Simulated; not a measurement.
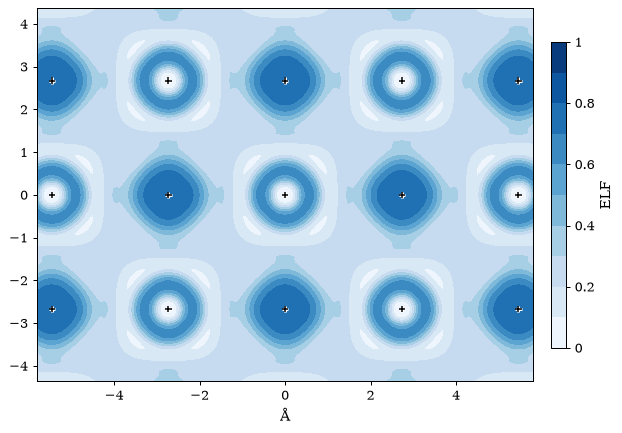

The electron localisation function on a plane through atoms (crosses mark nuclei in the plane).

Method: DFT, LDA, PAW with the program's default frozen-core files, scalar-relativistic.

Candidates:
A. TiRh₃, a = 5.46 Å, b = 5.46 Å, c = 6.49 Å, α = 90.00°, β = 90.00°, γ = 120.00°. Space group R-3m; changed on purpose from its base cell (equal xy, yz and zx shear strains of -2 %, PAW files); computed pressure about −10 GPa in this cell; computed without spin polarisation.
B. ScF₃, a = 3.93 Å, b = 3.93 Å, c = 4.01 Å, α = 90.00°, β = 90.00°, γ = 90.00°. Space group P4/mmm; changed on purpose from its base cell (equal xx and yy strain of -2 %, PAW files).
C. LaHg₂, a = 4.96 Å, b = 4.96 Å, c = 3.64 Å, α = 90.00°, β = 90.00°, γ = 120.00°. Space group P6/mmm; computed pressure about −3 GPa in this cell; computed without spin polarisation.

> Which candidate gave the map?

Candidate A: TiRh₃ on the (011̄) plane of the conventional cell, which holds Ti and Rh. Ti–Rh (2.68 Å): the ELF is about 0.30 at the midpoint (no shared electron pair shows on this line). Ti–Rh (2.73 Å): the ELF is about 0.30 at the midpoint (no shared electron pair shows on this line).

Cost: 3 timed runs behind this (inputs of 3 to 4 atoms) took 5.5 to 29 s of wall time each, on one thread of Arm Neoverse V1. Launch command: `dft run input.yaml --threads 1 --pin off --max-ram 4096MiB --backend cpu --events-out ev --progress --plain --runs-dir out`. The hosts were shared with other jobs. The program was a development build.
